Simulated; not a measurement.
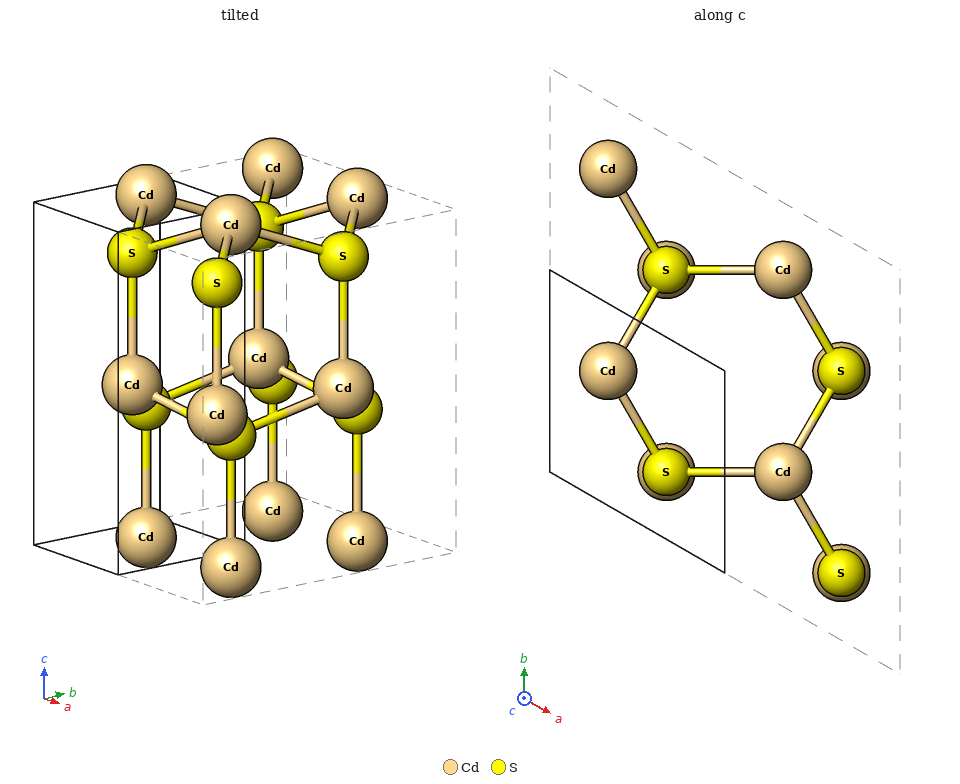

Structure drawing (ball-and-stick), viewed slightly off an axis and along the c axis. Solid lines give the conventional unit cell, repeated here 2×2×1 times.

Caption:

It has the composition CdS. Its lattice is primitive hexagonal, its space group P6_3mc (No. 186). Its structure type: wurtzite. There are 4 atoms in the cell: 2 Cd, 2 S. The coordination shell of Cd holds four S in a tetrahedral arrangement. The neighbours of S are four Cd in a tetrahedral arrangement. The bonds build a three-dimensional framework.

The initial geometry was a structure as deposited in the Crystallography Open Database. The cell was then strained or its atoms displaced on purpose. It was run through an electronic-structure code as a DFT input.

The run behind this (4 atoms in its input) took 38 s on one thread of Intel Xeon at 2.6 GHz (Ice Lake), with a peak memory of 0.43 GiB. The host was shared, and the program was a development build.
